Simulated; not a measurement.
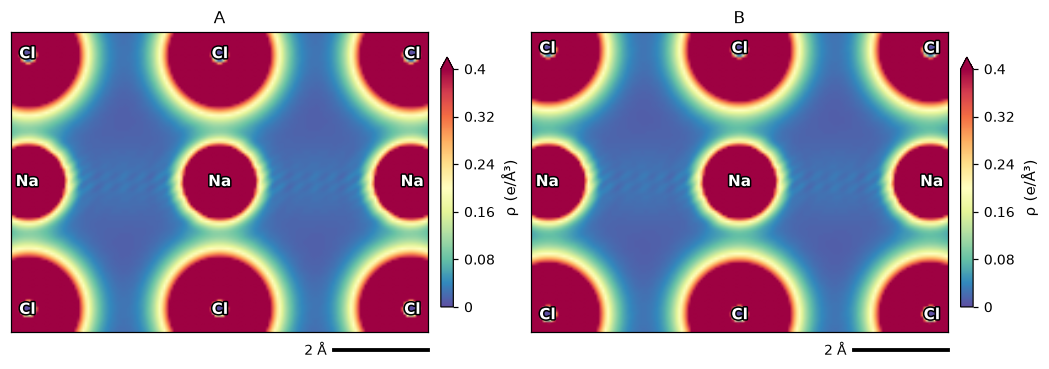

NaCl. The valence pseudo-density of two cells that differ in size and shape, on the (011̄) plane of each (indices in the axes of the calculation cell), at one length scale and on one colour scale; one has 22.6 and the other 23.6 Å³ an atom.

Space group I4/mmm.

Theory: DFT PBEsol, scalar-relativistic, plane waves, PAW.

The density is the valence pseudo-density of a PAW calculation; it isn't the true density close to the nuclei.

### Which is the denser cell? Describe the effect of the change.

Panel A is the smaller cell, by 4 % in volume. From the larger cell to the smaller, the shortest Na–Cl contact goes from 2.83 to 2.72 Å, and the density at its midpoint from 0.13 to 0.17 e/Å³; the pressure goes from −1.5 to 0.1 GPa; the Kohn–Sham gap goes from 4.7 eV to 4.9 eV.

Time and hardware: of two timed runs behind this (PBEsol single point; inputs of 2 atoms), the shorter took 2.2 s of wall time and the longer 2.3 s, on one thread of Arm Neoverse V2. The hosts were shared, so the times are rough. The program was a development build.
